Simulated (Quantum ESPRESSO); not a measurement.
**HfO2: 7 runs along one coordinate**

System: HfO2 (Fm-3m, 3 atoms in the cell).
Method: Kohn-Sham DFT of a periodic cell, rev-vdW-DF2, PseudoDojo 0.4.1 SR PBE standard, no spin polarisation (Quantum ESPRESSO 7.5).

The 7 runs differ only in the geometry, by an even scaling of the cell at fixed fractional positions. The structure derives from an entry of the Crystallography Open Database.

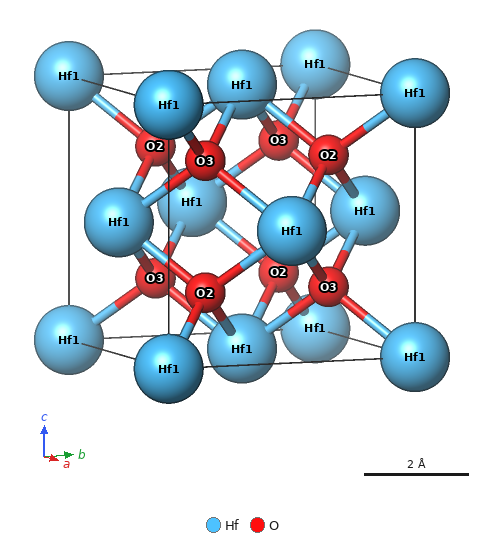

Figure 1. The structure of run 4 (ball-and-stick view of the cell 4 times as large as that of the calculation, set on its symmetry axes, seen slightly off an axis; atoms are numbered from 1 in the order of the input).

**Input of run 4**
```
&CONTROL
  calculation = 'scf'
  prefix = 'pwscf'
  outdir = './tmp'
  pseudo_dir = './pseudo'
  tprnfor = .true.
  tstress = .true.
  disk_io = 'nowf'
/
&SYSTEM
  ibrav = 0
  nat = 3
  ntyp = 2
  ecutwfc = 84
  nbnd = 19
  input_dft = 'vdw-df2-b86r'
  occupations = 'smearing'
  smearing = 'fd'
  degauss = 0.00367493
/
&ELECTRONS
  conv_thr = 6d-10
  electron_maxstep = 120
  mixing_beta = 0.5
/
ATOMIC_SPECIES
Hf   178.4900 Hf.upf
O     15.9990 O.upf
CELL_PARAMETERS angstrom
   0.0000000000    2.5575000000    2.5575000000
   2.5575000000    0.0000000000    2.5575000000
   2.5575000000    2.5575000000    0.0000000000
ATOMIC_POSITIONS crystal
Hf     0.0000000000    0.0000000000    0.0000000000
O      0.7500000000    0.7500000000    0.7500000000
O      0.2500000000    0.2500000000    0.2500000000
K_POINTS automatic
9 9 9 0 0 0
```

Command:
```bash
OMP_NUM_THREADS=1 pw.x -in pw.in > pw.out
```

Lattice vectors (Å) and fractional positions of run 4:
```
   0.000000    2.557500    2.557500
   2.557500    0.000000    2.557500
   2.557500    2.557500    0.000000
Hf  0.000000  0.000000  0.000000
O   0.750000  0.750000  0.750000
O   0.250000  0.250000  0.250000
```

Run 6 differs from it as follows:
```diff
-   0.0000000000    2.5575000000    2.5575000000
-   2.5575000000    0.0000000000    2.5575000000
-   2.5575000000    2.5575000000    0.0000000000
+   0.0000000000    2.5911551753    2.5911551753
+   2.5911551753    0.0000000000    2.5911551753
+   2.5911551753    2.5911551753    0.0000000000
```

**Results, with one run withheld**

| run | volume per atom (Å³) | free energy per atom, from the lowest run given (meV) | pressure (GPa) | gap on the mesh (eV) |
| --- | --- | --- | --- | --- |
| 1 | 10.483 | 6.33 | 7.46 | 3.97 |
| 2 | 10.706 | 0.00 | 1.65 | 3.91 |
| 3 | 10.929 | 1.34 | −3.56 | 3.85 |
| 4 | 11.152 | 9.55 | −8.24 | 3.79 |
| 5 | 11.375 | 23.93 | −12.43 | 3.74 |
| 6 | 11.598 | ? | ? | ? |
| 7 | 11.821 | 68.73 | −19.57 | 3.62 |

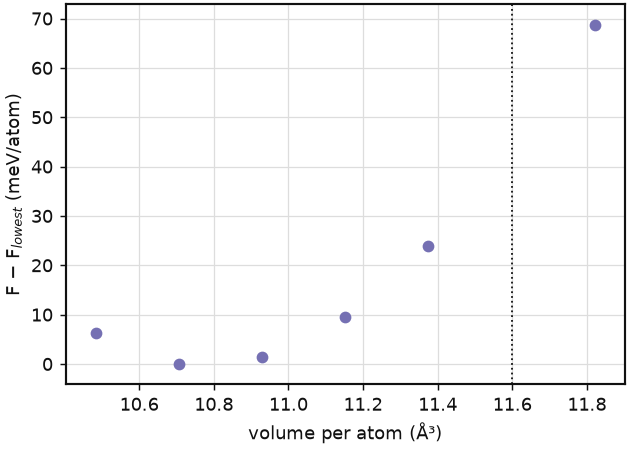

Figure 2. Free energy per atom of the runs given; the dotted line marks run 6.

Fit the runs given and predict run 6.

A cubic polynomial in V^(−2/3) (the Birch–Murnaghan form), fitted to the 6 runs given, misses them by under 0.01 meV per atom. With x = V^(−2/3) − 0.20141 Å⁻², it reads F = 5.5011 − 3287.6 x + 4.5957e+05 x² + 2.9316e+05 x³ (meV per atom). At run 6 it gives 43.85 meV per atom, and the run itself gives 43.85. The slope of the fit gives a pressure −dF/dV of −16.16 GPa there, and the run prints −16.19 GPa. The fit has its minimum at 10.776 Å³ per atom, where V d²F/dV² gives 257 GPa: the bulk modulus at this level, since symmetry fixes the shape and the positions. The gap on the mesh goes, without turning, from 3.97 eV in run 1 to 3.62 eV in run 7; run 6 has 3.68 eV. These are gaps of this functional on this mesh, which can miss the band edges; they aren't the measured gap.

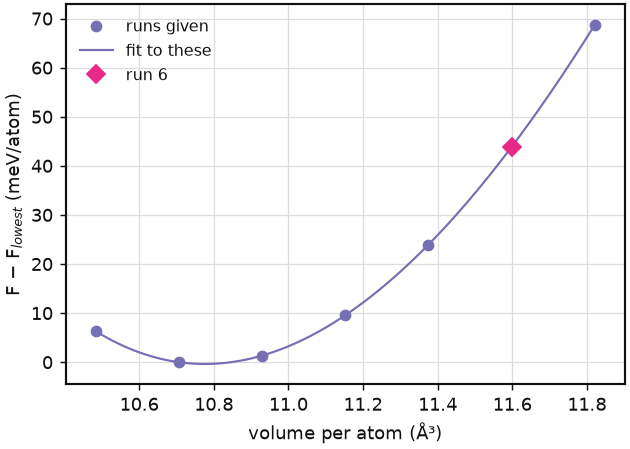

Figure 3. The fit and the withheld run.

**Some lines of the output (run 6)**
```
[...]
     total energy              =    -179.15926584 Ry
     total energy              =    -179.45314745 Ry
     total energy              =    -179.53067877 Ry
     total energy              =    -179.53320978 Ry
     total energy              =    -179.53333912 Ry
     total energy              =    -179.53339284 Ry
     total energy              =    -179.53338180 Ry
     total energy              =    -179.53338504 Ry
     total energy              =    -179.53338505 Ry
     the Fermi energy is    13.4055 ev
!    total energy              =    -179.53338505 Ry
     The total energy is F=E-TS. E is the sum of the following terms:
     Computing stress (Cartesian axis) and pressure
          total   stress  (Ry/bohr**3)                   (kbar)     P=     -161.94
```

Notes: Also noted for this run: potentials made for another functional. Points of doubt noted for this run: potentials made for another functional. Spin–orbit coupling is left out, which matters for Hf.

Run times: 7 timed runs behind this (rev-vdW-DF2 single point; inputs of 3 atoms) needed 93 s to 1.8 min of wall time each (median 94 s), on one thread of Arm Neoverse V1. The hosts were shared, so the times are rough.
